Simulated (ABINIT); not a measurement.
# Run report: SnO$_{2}$, optical-spectrum calculation (part 2 of 2)

SnO$_{2}$ (R-3m, 3 atoms in the cell); Kohn-Sham DFT of a periodic cell, LDA, PseudoDojo NC SR LDA v0.4.1 standard, no spin polarisation (ABINIT 10.8.3); cutoff 952.4 eV, 12×12×12 k-mesh, fixed occupations. The structure derives from a Materials Project entry.

Geometry of the input (Å; fractional positions):
```
1.6171  0.9336  4.8006
-1.6171  0.9336  4.8006
0.0000  -1.8673  4.8006
Sn 0.5000  0.5000  0.5000
O  0.7628  0.7628  0.7628
O  0.2372  0.2372  0.2372
```

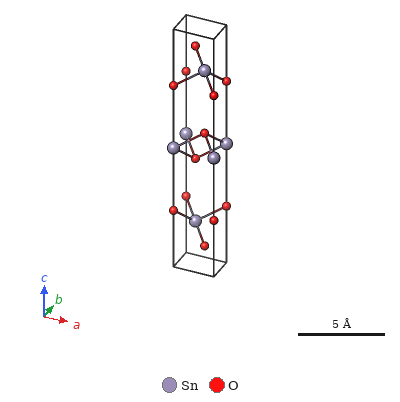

**Figure 1.** The structure (ball-and-stick view of the cell 3 times as large as that of the calculation, set on its symmetry axes, seen slightly off an axis). An atom can appear more than once, as a periodic image.

**Output, continued**
```
--- !ResultsGS
iteration_state: {dtset: 1, }
comment   : Summary of ground state results
lattice_vectors:
- [  3.0558630,   1.7643033,   9.0718052, ]
- [ -3.0558630,   1.7643033,   9.0718052, ]
- [  0.0000000,  -3.5286067,   9.0718052, ]
lattice_lengths: [   9.73390,    9.73390,    9.73390, ]
lattice_angles: [ 36.594,  36.594,  36.594, ] # degrees, (23, 13, 12)
lattice_volume:   2.9346216E+02
convergence: {deltae: -8.242E-13, res2:  7.296E-16, residm:  1.609E-11, diffor: null, }
etotal    :  -1.11595209E+02
entropy   :   0.00000000E+00
fermie    :   6.45471086E-02
cartesian_stress_tensor: # hartree/bohr^3
- [  3.66118132E-04,   0.00000000E+00,   0.00000000E+00, ]
- [  0.00000000E+00,   3.66118132E-04,   0.00000000E+00, ]
- [  0.00000000E+00,   0.00000000E+00,   2.94494672E-04, ]
pressure_GPa:  -1.0069E+01
xred      :
- [  5.0000E-01,   5.0000E-01,   5.0000E-01, Sn]
- [  7.6283E-01,   7.6283E-01,   7.6283E-01,  O]
- [  2.3717E-01,   2.3717E-01,   2.3717E-01,  O]
cartesian_forces: # hartree/bohr
- [  7.56894079E-19,   1.15648232E-18,  -0.00000000E+00, ]
- [  3.44304322E-19,  -2.72489814E-19,   1.28478913E-02, ]
- [ -1.10119840E-18,  -8.83992503E-19,  -1.28478913E-02, ]
force_length_stats: {min:   1.38215050E-18, max:   1.28478913E-02, mean:   8.56526086E-03, }
...

 Integrated electronic density in atomic spheres:
 ------------------------------------------------
 Atom  Sphere_radius  Integrated_density
    1        2.00000         10.46702379
    2        2.00000          6.15022897
    3        2.00000          6.15022897
================================================================================

 ----iterations are completed or convergence reached----

 Mean square residual over all n,k,spin=   70.027E-16; max=  16.087E-12
 reduced coordinates (array xred) for    3 atoms
       0.500000000000      0.500000000000      0.500000000000
       0.762830000000      0.762830000000      0.762830000000
       0.237170000000      0.237170000000      0.237170000000
 rms dE/dt=  9.5166E-02; max dE/dt=  1.1655E-01; dE/dt below (all hartree)
    1       0.000000000000      0.000000000000      0.000000000000
    2      -0.116553567242     -0.116553567242     -0.116553567242
    3       0.116553567242      0.116553567242      0.116553567242

 cartesian coordinates (angstrom) at end:
    1     -0.00000000000000     0.00000000000000     7.20088887113902
    2     -0.00000000000000     0.00000000000000    10.98610811514195
    3      0.00000000000000     0.00000000000000     3.41566962713608

 cartesian forces (hartree/bohr) at end:
    1      0.00000000000000     0.00000000000000    -0.00000000000000
    2      0.00000000000000    -0.00000000000000     0.01284789128723
    3     -0.00000000000000    -0.00000000000000    -0.01284789128723
 frms,max,avg= 6.0565540E-03 1.2847891E-02   0.000E+00  0.000E+00  0.000E+00 h/b

 cartesian forces (eV/Angstrom) at end:
    1      0.00000000000000     0.00000000000000    -0.00000000000000
    2      0.00000000000000    -0.00000000000000     0.66066513314858
    3     -0.00000000000000    -0.00000000000000    -0.66066513314858
 frms,max,avg= 3.1144053E-01 6.6066513E-01   0.000E+00  0.000E+00  0.000E+00 e/A
 length scales=  1.000000000000  1.000000000000  1.000000000000 bohr
              =  0.529177210544  0.529177210544  0.529177210544 angstroms
 Fermi (or HOMO) energy (hartree) =   0.06455   Average Vxc (hartree)=  -0.39535
 Eigenvalues (hartree) for nkpt= 189  k points:
 kpt#   1, nband= 13, wtk=  0.00058, kpt=  0.0000  0.0000  0.0000 (reduced coord)
  -0.66645   -0.66159   -0.66159   -0.65322   -0.65322   -0.58659   -0.51608   -0.07963
   0.01692    0.01692    0.03048    0.03048    0.06061
 prteigrs : prtvol=0 or 1, do not print more k-points.

--- !EnergyTerms
iteration_state     : {dtset: 1, }
comment             : Components of total free energy in Hartree
kinetic             :  6.93514756058224E+01
hartree             :  3.32374328888780E+01
xc                  : -2.99759936672500E+01
Ewald energy        : -6.52851045800865E+01
psp_core            :  3.98971576866468E+00
local_psp           : -9.49974957100678E+01
non_local_psp       : -2.79152392050877E+01
total_energy        : -1.11595208899127E+02
total_energy_eV     : -3.03666033255508E+03
band_energy         : -8.97835941850230E+00
...

 Cartesian components of stress tensor (hartree/bohr^3)
  sigma(1 1)=  3.66118132E-04  sigma(3 2)=  0.00000000E+00
  sigma(2 2)=  3.66118132E-04  sigma(3 1)=  0.00000000E+00
  sigma(3 3)=  2.94494672E-04  sigma(2 1)=  0.00000000E+00

-Cartesian components of stress tensor (GPa)         [Pressure= -1.0069E+01 GPa]
- sigma(1 1)=  1.07715673E+01  sigma(3 2)=  0.00000000E+00
- sigma(2 2)=  1.07715673E+01  sigma(3 1)=  0.00000000E+00
- sigma(3 3)=  8.66433239E+00  sigma(2 1)=  0.00000000E+00

================================================================================
== DATASET  2 ==================================================================

--- !DatasetInfo
iteration_state: {dtset: 2, }
dimensions: {natom: 3, nkpt: 189, mband: 25, nsppol: 1, nspinor: 1, nspden: 1, mpw: 2922, }
cutoff_energies: {ecut:  35.0, pawecutdg:  -1.0, }
electrons: {nelect:   2.60000000E+01, charge:   0.00000000E+00, occopt:   1.00000000E+00, tsmear:   1.00000000E-02, }
meta: {optdriver: 0, ionmov: 0, optcell: 0, iscf: -2, paral_kgb: 0, }
...

 mkfilename : getden/=0, take file _DEN from output of DATASET   1.

 Exchange-correlation functional for the present dataset will be:
  LDA: Perdew-Wang 92 LSD fit to Ceperley-Alder data - ixc=7
  J.P.Perdew and Y.Wang, PRB 45, 13244 (1992)

 Real(R)+Recip(G) space primitive vectors, cartesian coordinates (Bohr,Bohr^-1):
 R(1)=  3.0558630  1.7643033  9.0718052  G(1)=  0.1636199  0.0944660  0.0367439
 R(2)= -3.0558630  1.7643033  9.0718052  G(2)= -0.1636199  0.0944660  0.0367439
 R(3)=  0.0000000 -3.5286067  9.0718052  G(3)=  0.0000000 -0.1889320  0.0367439
 Unit cell volume ucvol=  2.9346216E+02 bohr^3
 Angles (23,13,12)=  3.65937182E+01  3.65937182E+01  3.65937182E+01 degrees

 getcut: wavevector=  0.0000  0.0000  0.0000  ngfft=  54  54  54
         ecut(hartree)=     35.000   => boxcut(ratio)=   2.08367
--------------------------------------------------------------------------------

================================================================================
 Non-SCF case, kpt    1 (  0.00000  0.00000  0.00000), residuals and eigenvalues=
  9.24E-13  4.65E-13  4.71E-13  3.27E-13  3.67E-13  1.96E-13  6.71E-13  8.74E-13
  1.56E-13  2.14E-13  7.35E-13  7.36E-13  2.33E-13  2.97E-13  1.79E-13  4.57E-13
  3.07E-13  3.38E-13  8.98E-13  9.58E-13  4.15E-13  1.00E-12  1.19E-08  1.39E-05
  5.52E-05
 -6.6645E-01 -6.6159E-01 -6.6159E-01 -6.5322E-01 -6.5322E-01 -5.8659E-01
 -5.1608E-01 -7.9627E-02  1.6922E-02  1.6922E-02  3.0483E-02  3.0483E-02
  6.0606E-02  1.2858E-01  2.6693E-01  4.5927E-01  4.5927E-01  4.7919E-01
  6.8580E-01  6.8580E-01  7.0141E-01  7.1876E-01  8.6804E-01  9.3021E-01
  9.3082E-01
 prteigrs : prtvol=0 or 1, do not print more k-points.

--- !ResultsGS
iteration_state: {dtset: 2, }
comment   : Summary of ground state results
lattice_vectors:
- [  3.0558630,   1.7643033,   9.0718052, ]
- [ -3.0558630,   1.7643033,   9.0718052, ]
- [  0.0000000,  -3.5286067,   9.0718052, ]
lattice_lengths: [   9.73390,    9.73390,    9.73390, ]
lattice_angles: [ 36.594,  36.594,  36.594, ] # degrees, (23, 13, 12)
lattice_volume:   2.9346216E+02
convergence: {deltae:  0.000E+00, res2:  0.000E+00, residm:  9.979E-13, diffor:  0.000E+00, }
etotal    :  -1.11595209E+02
entropy   :   0.00000000E+00
fermie    :   6.45471086E-02
cartesian_stress_tensor: null
pressure_GPa: null
xred      :
- [  5.0000E-01,   5.0000E-01,   5.0000E-01, Sn]
- [  7.6283E-01,   7.6283E-01,   7.6283E-01,  O]
- [  2.3717E-01,   2.3717E-01,   2.3717E-01,  O]
cartesian_forces: null
force_length_stats: {min: null, max: null, mean: null, }
...

 Integrated electronic density in atomic spheres:
 ------------------------------------------------
 Atom  Sphere_radius  Integrated_density
    1        2.00000         10.46702379
    2        2.00000          6.15022897
    3        2.00000          6.15022897
================================================================================

 ----iterations are completed or convergence reached----

 Mean square residual over all n,k,spin=   44.368E-14; max=  99.790E-14
 reduced coordinates (array xred) for    3 atoms
       0.500000000000      0.500000000000      0.500000000000
       0.762830000000      0.762830000000      0.762830000000
       0.237170000000      0.237170000000      0.237170000000

 cartesian coordinates (angstrom) at end:
    1     -0.00000000000000     0.00000000000000     7.20088887113902
    2     -0.00000000000000     0.00000000000000    10.98610811514195
    3      0.00000000000000     0.00000000000000     3.41566962713608
 length scales=  1.000000000000  1.000000000000  1.000000000000 bohr
              =  0.529177210544  0.529177210544  0.529177210544 angstroms
 Eigenvalues (hartree) for nkpt= 189  k points:
 kpt#   1, nband= 25, wtk=  0.00058, kpt=  0.0000  0.0000  0.0000 (reduced coord)
  -0.66645   -0.66159   -0.66159   -0.65322   -0.65322   -0.58659   -0.51608   -0.07963
   0.01692    0.01692    0.03048    0.03048    0.06061    0.12858    0.26693    0.45927
   0.45927    0.47919    0.68580    0.68580    0.70141    0.71876    0.86804    0.93021
   0.93082
 prteigrs : prtvol=0 or 1, do not print more k-points.

================================================================================
== DATASET  3 ==================================================================

--- !DatasetInfo
iteration_state: {dtset: 3, }
dimensions: {natom: 3, nkpt: 189, mband: 21, nsppol: 1, nspinor: 1, nspden: 1, mpw: 2922, }
cutoff_energies: {ecut:  35.0, pawecutdg:  -1.0, }
electrons: {nelect:   2.60000000E+01, charge:   0.00000000E+00, occopt:   1.00000000E+00, tsmear:   1.00000000E-02, }
meta: {optdriver: 8, wfk_task: 7, }
...

 mkfilename : getwfk/=0, take file _WFK from output of DATASET   2.

 Exchange-correlation functional for the present dataset will be:
  LDA: Perdew-Wang 92 LSD fit to Ceperley-Alder data - ixc=7
  J.P.Perdew and Y.Wang, PRB 45, 13244 (1992)

--------------------------------------------------------------------------------

 Computation of velocity matrix elements (DDK)

 Parameters extracted from the Abinit header:
    ecut:     35.0
    nkpt:    1728
    mband:   25
    nsppol:  1
    nspinor: 1
    useylm:  0
    inclvkb: 2
    bmin: 1, bmax: 25
    Computing diagonal and off-diagonal matrix elements
    Between band index bmin: 1, bmax: 25

== END DATASET(S) ==============================================================
================================================================================

 -outvars: echo values of variables after computation  --------
            acell      1.0000000000E+00  1.0000000000E+00  1.0000000000E+00 Bohr
           etotal1    -1.1159520890E+02
           etotal3     0.0000000000E+00
            fcart1     7.5689407928E-19  1.1564823173E-18 -0.0000000000E+00
                       3.4430432196E-19 -2.7248981432E-19  1.2847891287E-02
                      -1.1011984012E-18 -8.8399250299E-19 -1.2847891287E-02
            fcart3     0.0000000000E+00  0.0000000000E+00  0.0000000000E+00
                       0.0000000000E+00  0.0000000000E+00  0.0000000000E+00
                       0.0000000000E+00  0.0000000000E+00  0.0000000000E+00
            rprim      3.0558630302E+00  1.7643033431E+00  9.0718052197E+00
                      -3.0558630302E+00  1.7643033431E+00  9.0718052197E+00
                       0.0000000000E+00 -3.5286066862E+00  9.0718052197E+00
           strten1     3.6611813228E-04  3.6611813217E-04  2.9449467229E-04
                       0.0000000000E+00  0.0000000000E+00  0.0000000000E+00
           strten3     0.0000000000E+00  0.0000000000E+00  0.0000000000E+00
                       0.0000000000E+00  0.0000000000E+00  0.0000000000E+00
           xangst     -5.5468492916E-17  2.7694579837E-17  7.2008888711E+00
                      -2.5215597614E-16  5.2057736625E-17  1.0986108115E+01
                       4.8170312710E-17  1.3616380660E-17  3.4156696271E+00
             xred      5.0000000000E-01  5.0000000000E-01  5.0000000000E-01
                       7.6283000000E-01  7.6283000000E-01  7.6283000000E-01
                       2.3717000000E-01  2.3717000000E-01  2.3717000000E-01
 Calculation completed.
```

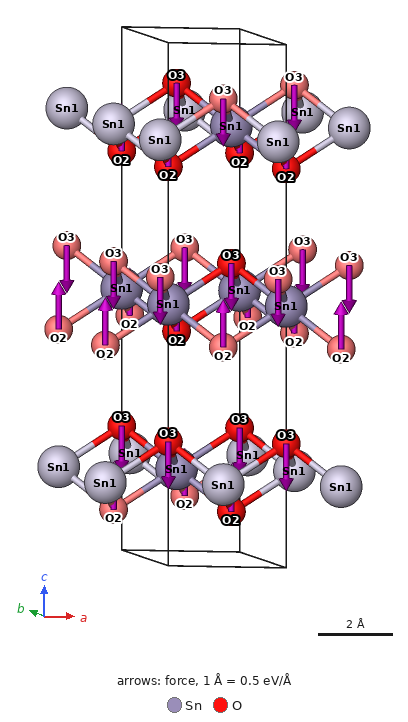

**Figure 2.** Forces on the atoms as pink arrows (ball-and-stick view of the cell 3 times as large as that of the calculation, set on its symmetry axes, seen slightly off an axis; neighbours outside the cell are drawn fainter; atoms are numbered from 1 in the order of the input). The largest act on O2, O3 (0.66 eV/Å). The geometry is not a stationary point of this energy.

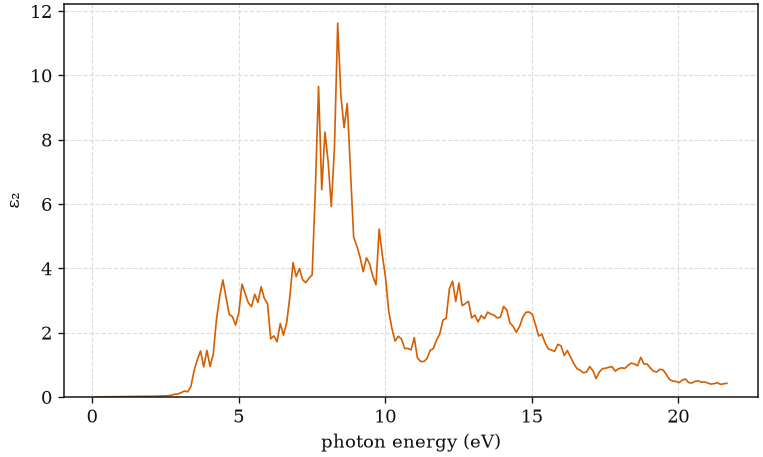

**Figure 3.** Imaginary part of the dielectric function (first component that the program prints). The highest peak, 11.6, lies at 8.38 eV.
